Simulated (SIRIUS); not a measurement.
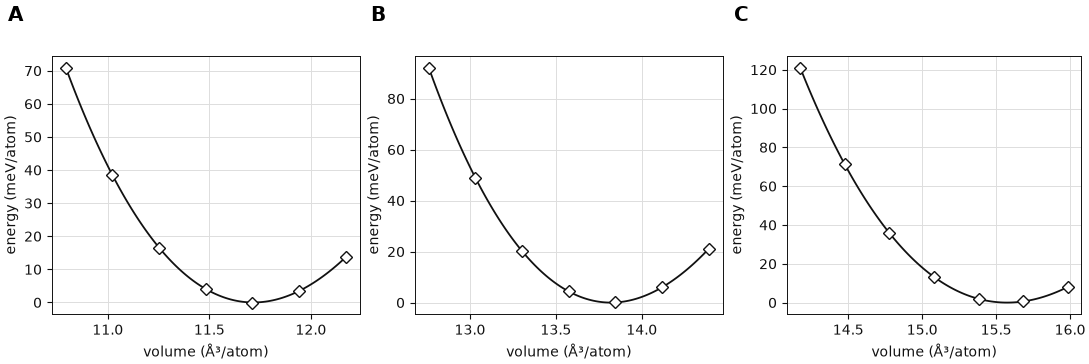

Each panel shows the energy against volume for one of these solids: HfN, Fm-3m (No. 225); Pt, Fm-3m (No. 225); Ru, P6_3/mmc (No. 194).

Method: plane-wave DFT, no spin polarisation; energies at scaled volumes of the given cell, shape and fractions fixed, counted from the fit's minimum, third-order Birch-Murnaghan fit (SIRIUS 7.12.0). Level: PBE.

### Which panel belongs to which solid?

A is HfN (energy from −0.04 meV/atom to 70.95 meV/atom, V0 11.72 Å³/atom, B0 267 GPa); B is Ru (energy from 0.05 meV/atom to 92.17 meV/atom, V0 13.82 Å³/atom, B0 311 GPa); C is Pt (energy from 1 meV/atom to 121 meV/atom, V0 15.57 Å³/atom, B0 252 GPa).

For HfN, limits of the calculation: coarse k mesh.

For Pt, limits of the calculation: coarse k mesh; spin-orbit coupling left out, heavy elements.

For Ru, limits of the calculation: coarse k mesh; the atomic fractions, and in a volume scan the shape, are frozen while scaling, which makes layered, chain and framework solids too stiff.

Run times: 3 timed runs behind this took 42 to 74 s of wall time each, on one thread of AMD EPYC 9R45 (Zen 5) or Intel Xeon Platinum 8488C (Sapphire Rapids). The hosts were shared, so the times are rough.
